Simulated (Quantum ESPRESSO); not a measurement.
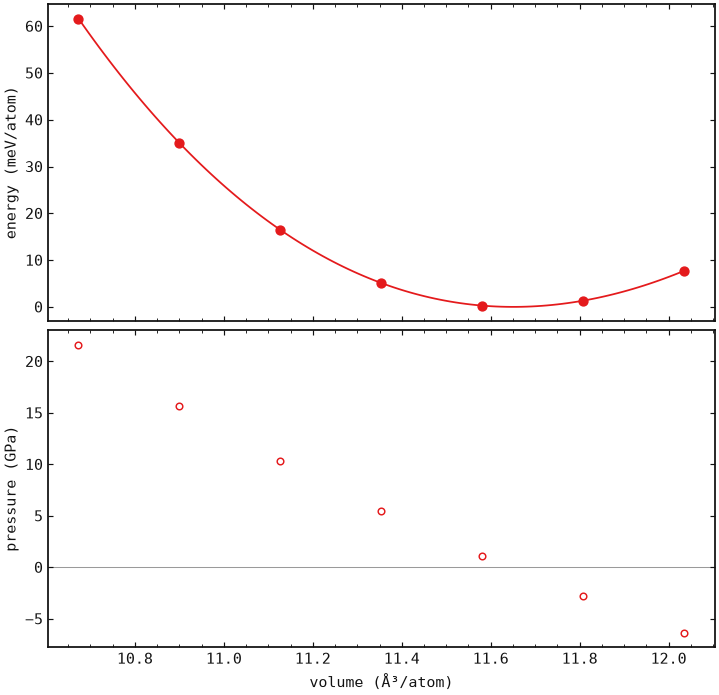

The plot gives the computed energy and pressure against volume for TiO₂, space group I4_1/amd (No. 141).

Cell as given: a = 5.458 Å, b = 5.458 Å, c = 5.458 Å, α = 139.43°, β = 139.43°, γ = 58.71°; 6 atoms.

How it was computed, with Quantum ESPRESSO 7.5: plane-wave DFT, no spin polarisation; energies at scaled volumes of the given cell, shape and fractions fixed, counted from the fit's minimum, third-order Birch-Murnaghan fit. Level: PBE.

- k mesh: 10×10×10
- occupations: Fermi–Dirac
- smearing width: 0.05 eV
- potentials: GBRV 1.5 PBE
- wave cutoff: 612.3 eV
- density cutoff: 4898 eV

**How stiff is the solid, and where is its volume at rest?**

A third-order Birch–Murnaghan fit gives V0 = 11.65 Å³/atom, B0 = 207 GPa and B′ = 4.2.

**What does the pressure do across the range?**

It falls from 21.63 GPa at volume 10.67 Å³/atom to −6.38 GPa at 12.04 Å³/atom, and changes sign near 11.65 Å³/atom.

Note: the atomic fractions, and in a volume scan the shape, are frozen while scaling, which makes layered, chain and framework solids too stiff.

The PBE equation of state behind this (6 atoms in its input) needed 9.5 min of wall time on 2 MPI ranks of Intel Xeon 6975P-C (Granite Rapids). Command: `OMP_NUM_THREADS=1 mpirun -n 2 pw.x -nk 2 -in pw.in > pw.out`. The host was shared with other jobs, which can slow a run.
